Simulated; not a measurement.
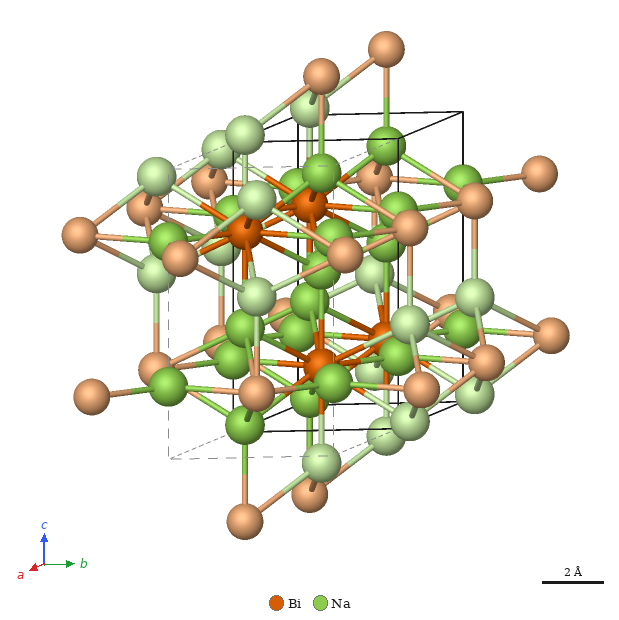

The figure gives a ball-and-stick picture of the atoms, viewed slightly off an axis. A block of 2×1×1 cells is shown, with one conventional unit cell in solid outline. Neighbours across the faces are drawn wherever a bond reaches them, in fainter colours.

Describe the crystal.

- Its composition is Na$_{3}$Bi.
- Space group: P6_3/mmc (No. 194). Lattice: primitive hexagonal.
- The cell has 8 atoms, namely 6 Na, 2 Bi.
- Bi is linked to eleven Na at about 3.2 to 3.5 Å.
- The bonds build a three-dimensional framework.

Starting structure: a structure as deposited in the Crystallography Open Database, scaled to 101.0 % of the listed volume. The atoms were relaxed in a fixed cell with DFT, PAW plane waves, r2SCAN.

The run behind this (8 atoms in its input) took 48 s of wall time on 2 threads of Arm Neoverse V1. The host was shared, so the time is rough. The program was a development build.
